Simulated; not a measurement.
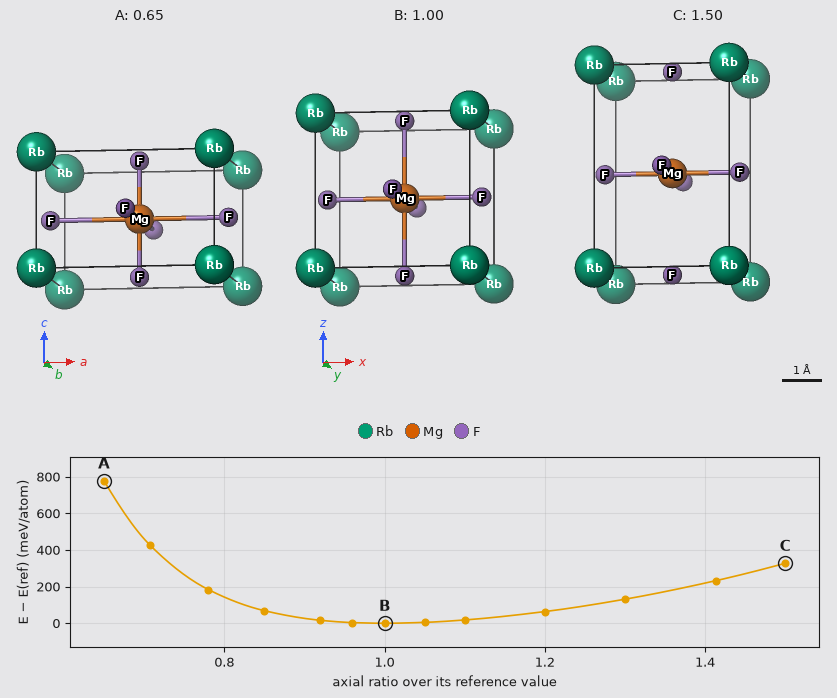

A scan of crystalline RbMgF₃ (Pm-3m): the ratio of the cell's length along z to its lengths across, counted as 1 for the reference, is changed at fixed volume (a tetragonal or Bain path), with the atoms kept at their fractional coordinates. x, y and z are the Cartesian axes of the input. The lettered frames are marked on the plot. Style: ball-and-stick. Shown: the cell of the calculation, along the b axis, with a slight tilt.

All numbers below come from DFT LDA, scalar-relativistic, plane waves, PAW. (plane-wave cutoff 420 eV; k-point mesh 6 × 6 × 6; occupations gaussian; smearing width 0.05 eV; no spin polarisation). Energies (free energies at the smearing named) are counted from the cell as listed in its source, which wasn't relaxed.

Question: Read off the main features of the energy profile.

Answer: The lowest computed point lies at the relative ratio 1.00 (0 meV/atom). The end points stand at 777 meV/atom (0.65) and 328 meV/atom (1.50). The unrelaxed reference is under a pressure of −4.3 GPa. The distortion takes the space group from Pm-3m to P4/mmm. At the relative ratio 1.50 the cell of the drawing goes a 4.057 → 3.544 Å, b 4.057 → 3.544 Å, c 4.057 → 5.316 Å.

Cost: 13 of the runs behind this (LDA single point; inputs of 5 atoms) took 1.8 to 3 s of wall time each (median 2.9 s), on one thread (processor not recorded). The program was a development build.
